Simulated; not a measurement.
Band-structure calculation, with input and output: SnO

SnO (P4/nmm, 4 atoms in the cell), computed with DFT r2SCAN, scalar-relativistic, plane waves, PAW, no spin polarisation.

The structure derives from an entry of the Crystallography Open Database. Figures and captions count atoms from 1; the log counts them from 0 in places.

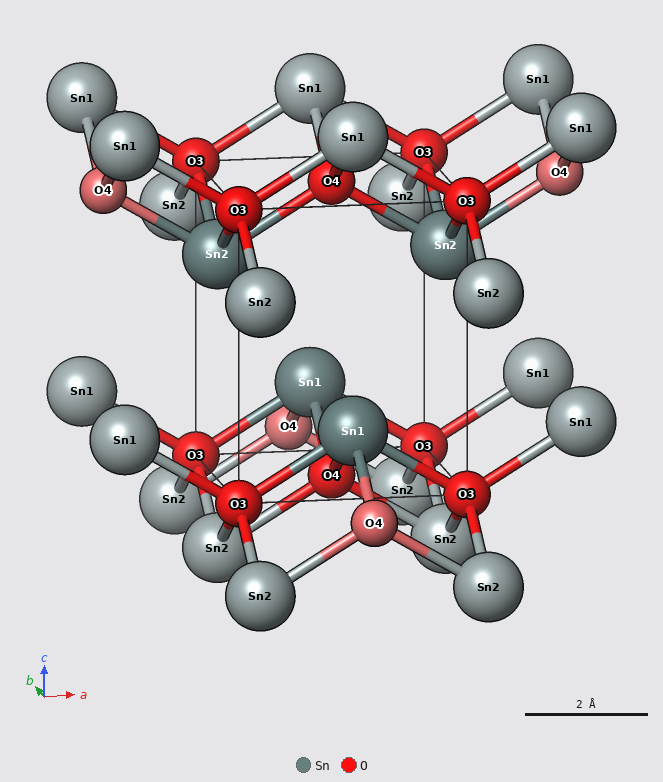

Fig. 1: The structure (ball-and-stick view of the cell of the calculation, seen slightly off an axis; neighbours outside the cell are drawn fainter; atoms are numbered from 1 in the order of the input). Near neighbours in the crystal (not all of them lie inside the picture): Sn has 4 O at 2.22 Å; O has 4 Sn at 2.22 Å.

Input file:
```yaml
crystal:
  lattice:
    - [3.8087040962, 0.0, 0.0]
    - [0.0, 3.8087040962, 0.0]
    - [0.0, 0.0, 4.9308715784]
  atoms:
    - { symbol: Sn, position: [0.5, 0.0, 0.2325790632] }
    - { symbol: Sn, position: [0.0, 0.5, 0.7674209368] }
    - { symbol: O, position: [0.0, 0.0, 0.0] }
    - { symbol: O, position: [0.5, 0.5, 0.0] }
basis:
  ecutwfc: 500
kpoints:
  mp_grid: { grid: [10, 10, 8] }
  band_path:
    path:
      - [[0.0, 0.0, 0.0], [0.0, 0.5, 0.0], [0.5, 0.5, 0.0], [0.0, 0.0, 0.0], [0.0, 0.0, 0.5], [0.0, 0.5, 0.5], [0.5, 0.5, 0.5], [0.0, 0.0, 0.5]]
      - [[0.0, 0.5, 0.0], [0.0, 0.5, 0.5]]
      - [[0.5, 0.5, 0.0], [0.5, 0.5, 0.5]]
    npoints: 14
hamiltonian:
  xc: r2scan
scf:
  occupations: { method: gaussian, width: 0.01 }
  n_extra_bands: 10
output:
  forces: true
  stress: true
  eigenvalues: true
  populations: true
  dos: { projected: true, de: 0.02, nscf_kmesh: { grid: [15, 15, 12] } }
  bader: true
  write_density: true
  write_potential: true
  elf: true
  volumetric_format: npy
```

Run on 1 thread of Intel Xeon @ 2.50GHz (Skylake/Cascade Lake), 64 GiB of memory available, shared host.

Command:
```bash
dft run input.yaml --threads 1 --pin off --max-ram 2560MiB --backend cpu --events-out ev --progress --plain --runs-dir out
```

Output:
```
scf.n_extra_bands = 10 over 20 filled bands (N_el = 40.0): the run solves 30 bands
Engine: dft, x86_64-unknown-linux-gnu
Pseudopotentials: kind: paw
Pseudopotential: Sn, paw, valence charge 14, recommended cutoff 500 eV (meta_gga), Sn.paw
Pseudopotential: O, paw, valence charge 6, recommended cutoff 500 eV (meta_gga), O.paw
Functional definition: r2SCAN
  parameter k0 = 0.174
  parameter k1 = 0.065
  parameter a1 = 4.9479
  exchange = r2scan_x(k0 = k0, k1 = k1, a1 = a1)
  correlation = r2scan_c
Crystal: 4 atoms, lattice volume = 71.528 Å³
Basis set: ecut = 500 eV, 1817 PW (Γ), exchange–correlation on 120×120×144 points (64 copies of the dense FFT grid, shifted against one another)
Bands: 30, of which v1, the nominal top of the filled ones, is band 20 counted from 1 (19 counted from 0)
Symmetry: 16 space group operations
Space group: P4/nmm (ITA 129), of the structure as read, at distance tolerance 4.2e-5 Å
k-points: 105 of 800
Non-local potential: Sn, projectors of the file, l = 0: 2, l = 1: 2, l = 2: 2, l = 3: 2
Non-local potential: O, projectors of the file, l = 0: 2, l = 1: 2, l = 2: 1
PAW form: soft (Blöchl's): semilocal exchange-correlation on the pseudo side does not see the compensation charge
PAW frozen core: Sn, regenerated for the run's functional (the file was generated under x = pbe(κ = 0.804, μ = 0.2195149727645171), c = pbe(β = 0.06672455060314922))
PAW frozen core: O, regenerated for the run's functional (the file was generated under x = pbe(κ = 0.804, μ = 0.2195149727645171), c = pbe(β = 0.06672455060314922))
PAW one-centre angular grid: Sn, 590 points (default); XC on 249 of its mesh's 2787 points in the sphere
PAW one-centre angular grid: O, 302 points (default); XC on 160 Gauss nodes
Initial density: superposition of atomic densities (neutral atoms: chi_scale 0, normalization atom), corrected by the library's trained network
Initial wavefunctions: pseudopotential atomic-orbital guess
Functional: x = r2scan, c = r2scan; τ floored in thin density (d = 2e-4 eV/Å³)
SCF iter   1: F=—  HF=-13214.613180 eV  |F-HF|=—  |Δ(HF+E_count)|=         —  Δρ=8.20e-3  dr2=4.27e-2  dr2_τ=1.15e-1  ethr=1.77e-3  ⟨swp⟩=6.5  Hψ=15495  notcnv=0  defer=28
preconditioner: auto → Resta (q_TF=auto, 2.476 Å⁻¹)  ε∞=2.5  [insulator: Δε(μ)=0.344 eV  Ē_g=22.515 eV  σ=0.010 eV  W_gap=1.00  n_scr=18 (ndim 8)  ℏωp=27.8 eV  f_vac=0.023  D(μ)=0.00/eV (n_scr^D=0)  ε∞_Penn≈2.5]
SCF iter   2: F=—  HF=-13214.691512 eV  |F-HF|=—  |Δ(HF+E_count)|=   7.83e-2  Δρ=4.87e-3  dr2=9.10e-3  dr2_τ=9.61e-4  ethr=1.07e-4  ⟨swp⟩=2.4  Hψ=5881  notcnv=0  defer=298
SCF iter   3: F=—  HF=-13214.692167 eV  |F-HF|=—  |Δ(HF+E_count)|=   6.55e-4  Δρ=1.32e-3  dr2=1.08e-3  dr2_τ=1.24e-4  ethr=2.27e-5  ⟨swp⟩=2.9  Hψ=5484  notcnv=0  defer=298
SCF iter   4: F=—  HF=-13214.692259 eV  |F-HF|=—  |Δ(HF+E_count)|=   9.22e-5  Δρ=3.71e-4  dr2=9.42e-5  dr2_τ=7.47e-6  ethr=2.70e-6  ⟨swp⟩=2.0  Hψ=4534  notcnv=0  defer=298
SCF iter   5: F=—  HF=-13214.692259 eV  |F-HF|=—  |Δ(HF+E_count)|=   6.59e-7  Δρ=1.11e-4  dr2=8.93e-6  dr2_τ=6.23e-7  ethr=2.36e-7  ⟨swp⟩=2.0  Hψ=3643  notcnv=0  defer=298
SCF iter   6: F=—  HF=-13214.692261 eV  |F-HF|=—  |Δ(HF+E_count)|=   2.04e-6  Δρ=2.79e-5  dr2=5.62e-7  dr2_τ=2.43e-8  ethr=2.23e-8  ⟨swp⟩=2.0  Hψ=3716  notcnv=0  defer=298
SCF iter   7: F=-13214.692261 eV  HF=-13214.692261 eV  |F-HF|=1.64e-8  |Δ(HF+E_count)|=   2.17e-7  Δρ=6.50e-6  dr2=3.06e-8  dr2_τ=1.03e-9  ethr=2.50e-10  ⟨swp⟩=13.9  Hψ=23085  notcnv=0
SCF 1 converged in 7 iterations: F = -13214.692261 eV  dr2 = 3.06e-8
  greatest PAW one-centre occupation: 0.994 electrons in one spin orbital (limit 2), on the Sn atom at site 1 (counted from 0), in its partial waves of l = 2
```

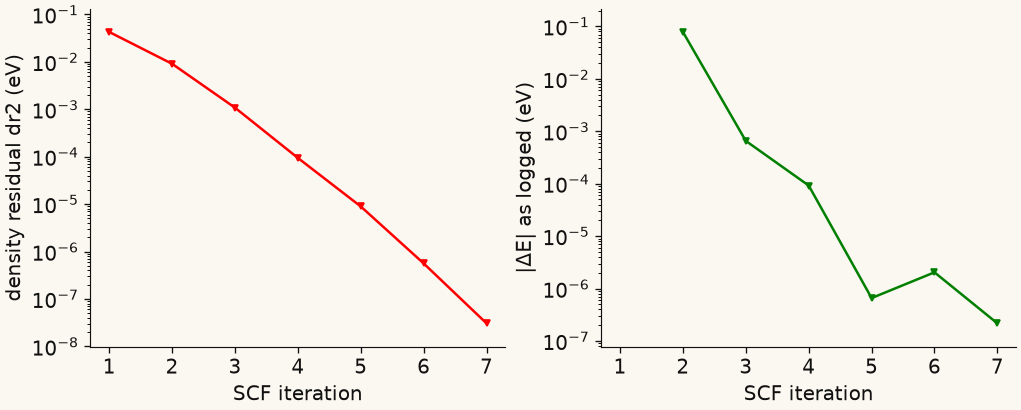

Fig. 2: Convergence of the self-consistent field: density residual dr2 and size of the energy change against the SCF iteration. The residual falls at every step.

```
NSCF: frozen V_eff on 129 k-points
NSCF: frozen V_eff on 252 k-points
SCF converged after 7 iterations
Free energy (F): -13214.692261 eV
Harris-Foulkes:  -13214.692261 eV  (|F-HF|=1.64e-8)
Internal energy: -13214.692261 eV  (E = F + TS)
E sigma→0 (E₀):  -13214.692261 eV
Fermi energy:    9.840152 eV
--- Per-component energies (eV) ---
  E_band       = -224.179809
  E_kinetic    = 725.998635
  E_local      = -2763.088666  (includes V_loc(G=0)·N_el)
  E_nonlocal   = 29.979974
  E_hartree    = 1489.213303
  E_xc         = -896.587313
  E_vxc        = -420.008546  (∫ρ·V_xc dr)
  E_paw        = -8638.951636  (= ΣΔE_a)
  E_vpaw       = -801.868706  (= ΣTr[D̂ρ^β])
  E_aug_tail   = 0.001979  (compensation charges beyond the density's cutoff)
  E_vtau       = 26.381133  (kinetic-family band-sum trace: ∫τ·v_τ [+ j·A + Jᵃ·Aᵃ] dr)
  E_ewald      = -3162.665295
  E_core_change = 1.406758  (= ΣΔE_core)
  E_smearing   = -0.000000  (= −TS)
  E_closure    = 0.000000  (closes the sum)
  Σ components = -13214.692261   (vs F -13214.692261, Δ=0.00e0)
--- Forces (eV/Å), atoms counted from 1 ---
  atom   1  Sn     0.00000000     0.00000000    -0.00291665
  atom   2  Sn     0.00000000     0.00000000     0.00291665
  atom   3  O      0.00000000     0.00000000     0.00000000
  atom   4  O      0.00000000     0.00000000     0.00000000
  max |Σ_I F_I| component: 0.00e0 eV/Å
--- Stress (GPa, compression-positive) ---
       -0.038544       0.000000       0.000000
        0.000000      -0.038544       0.000000
        0.000000       0.000000       0.020493
  P = ⅓ Tr σ = -0.0189 GPa (-0.189 kbar)
--- Band table (eV; the first three rows and the last of 105) ---
  k-point 0: bands = ["-13.3097", "-12.7635", "-12.7479", "-12.7479", "-12.7187", "-12.6879", "-12.6676", "-12.6667", "-12.6238", "-12.6238", "-11.8550", "-9.1712", "1.6608", "2.8196", "2.9911", "2.9911", "5.8083", "6.1104", "6.1104", "9.6608", "12.0379", "14.0855", "14.6730", "14.6730", "15.6417", "15.6417", "16.7962", "17.4750", "20.8199", "22.7180"]
  k-point 1: bands = ["-13.3078", "-12.7654", "-12.7445", "-12.7445", "-12.7171", "-12.6883", "-12.6682", "-12.6677", "-12.6275", "-12.6275", "-11.8503", "-9.1713", "1.2532", "3.0045", "3.0045", "3.3912", "5.8004", "6.1086", "6.1086", "9.4883", "11.8529", "14.1616", "14.1616", "14.1870", "16.2515", "16.2515", "16.7210", "17.5956", "21.4031", "22.7547"]
  k-point 2: bands = ["-13.3033", "-12.7702", "-12.7354", "-12.7354", "-12.7130", "-12.6890", "-12.6723", "-12.6682", "-12.6375", "-12.6375", "-11.8390", "-9.1713", "0.7151", "3.0374", "3.0374", "4.4138", "5.7815", "6.1038", "6.1038", "8.9115", "11.6482", "13.5245", "13.5245", "14.0828", "16.9444", "17.1430", "17.1430", "17.9176", "22.6534", "22.8519"]
  k-point 104: bands = ["-13.2127", "-13.2127", "-12.7296", "-12.7296", "-12.6977", "-12.6977", "-12.6521", "-12.6521", "-12.6157", "-12.6157", "-10.0571", "-10.0571", "0.3414", "0.3414", "3.7573", "3.7573", "6.7839", "6.7839", "6.8691", "6.8691", "12.2237", "12.2237", "13.8843", "13.8843", "15.5999", "15.5999", "19.9445", "19.9445", "23.7294", "23.7294"]
--- Löwdin populations: 4 sites ---
  site symbol       q [e]
     0     Sn     13.1201
     1     Sn     13.1201
     2      O      6.8071
     3      O      6.8071
  spilling = 0.003640 (of n_electrons = 40.000000)
--- Bader charges: 4 sites ---
  site symbol  charge [e]  shift [e]
     0     Sn      1.3353     0.0033
     1     Sn      1.3353     0.0033
     2      O     -1.3353     0.0033
     3      O     -1.3353     0.0033
  estimated error of the sums over rays = 5.1e-4 e
```

File bader_charges.tsv:
```
# site	symbol	x_ang	y_ang	z_ang	partial_charge_e	electrons	volume_ang3	relative_density_drop	shared_charge_e	partial_wave_shift_e
# quadrature_error_electrons = 5.1e-4
0	Sn	1.9044	0.0000	1.1468	1.33528	48.66472	22.49	-	1.33528	0.00333
1	Sn	0.0000	1.9044	3.7841	1.33531	48.66469	22.49	-	1.33531	0.00333
2	O	0.0000	0.0000	0.0000	-1.33529	9.33529	13.27	-	-1.33529	0.00333
3	O	1.9044	1.9044	0.0000	-1.33529	9.33529	13.27	-	-1.33529	0.00333
```

File populations.tsv:
```
# site	symbol	l	j	q
# orbitals = lowdin
# n_electrons = 40.000000
# spilling = 0.003640
0	Sn	0_5S	-	1.584090
0	Sn	1_5P	-	1.542022
0	Sn	2_4D	-	9.993962
1	Sn	0_5S	-	1.584090
1	Sn	1_5P	-	1.542022
1	Sn	2_4D	-	9.993962
2	O	0_2S	-	1.774454
2	O	1_2P	-	5.032668
3	O	0_2S	-	1.774454
3	O	1_2P	-	5.032668
```

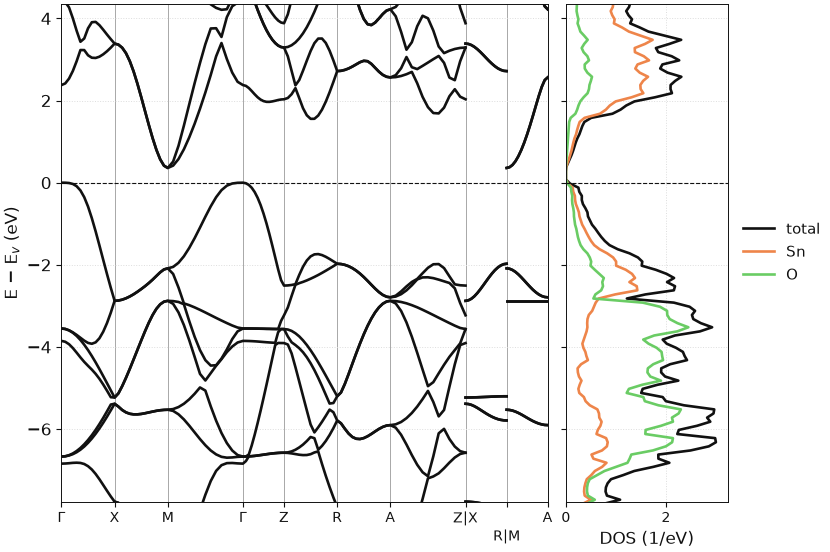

Fig. 3: Band structure along Γ–X–M–Γ–Z–R–A–Z|X–R|M–A and density of states (projected on Löwdin-orthogonalised atomic shells), with energies from the valence-band top. There is a gap of 0.36 eV on this path, indirect, from Γ to M.

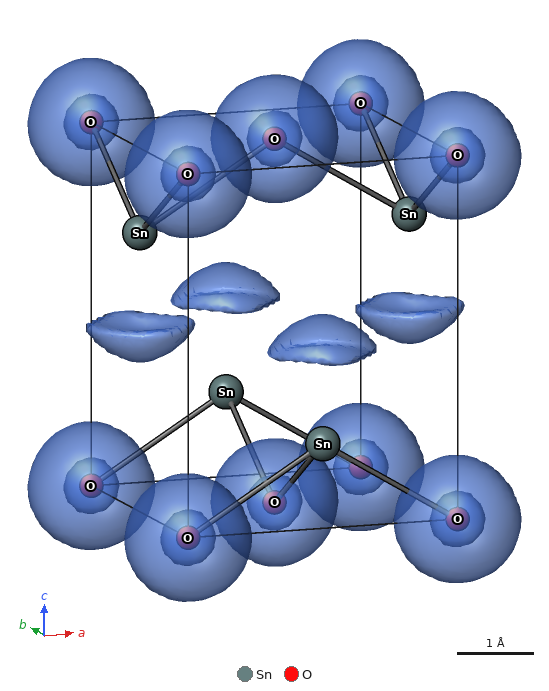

Fig. 4: Isosurface of the electron localisation function at 0.7 (blue), seen slightly off an axis. Only the valence region is drawn (cores and ρ < 0.01 e/Å³ removed). Sticks mark near contacts. The outline is the cell set on symmetry axes. Along the contacts the grid gives the following. Sn–O (2.22 Å): the ELF is about 0.20 at the midpoint. The plotted fields are those of the smooth pseudo-waves, so they aren't physical inside the PAW spheres.

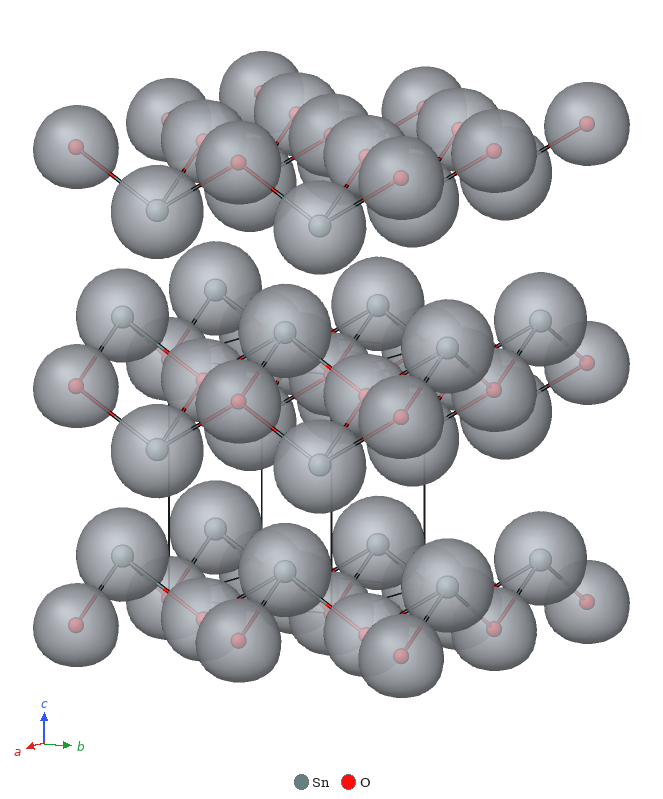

Fig. 5: Isosurface of the valence electron density at 0.6 e/Å³ (grey), seen at an oblique angle. Sticks mark near contacts. The outline is the cell set on symmetry axes. At this value the density breaks into separate islands; it holds about 75 % of the electrons treated as valence (semicore included). It is pinched off along the Sn–O (2.22 Å) contacts. On the grid the lowest density along these lines, outside the cores, is 0.47 e/Å³ (Sn–O, 2.22 Å).

Key numbers:

```tsv
quantity	value
outcome	converged
space group (tolerance 0.01 Å)	P4/nmm (129)
electrons treated	40
free energy	−13214.6923 eV
Fermi energy	9.840 eV
gap on the k-point mesh	0.36 eV
gap on the band path	0.36 eV
pressure	−0.02 GPa
largest force (length of the vector)	0.003 eV/Å
wall time	2.1 min
peak memory	0.78 GiB
```
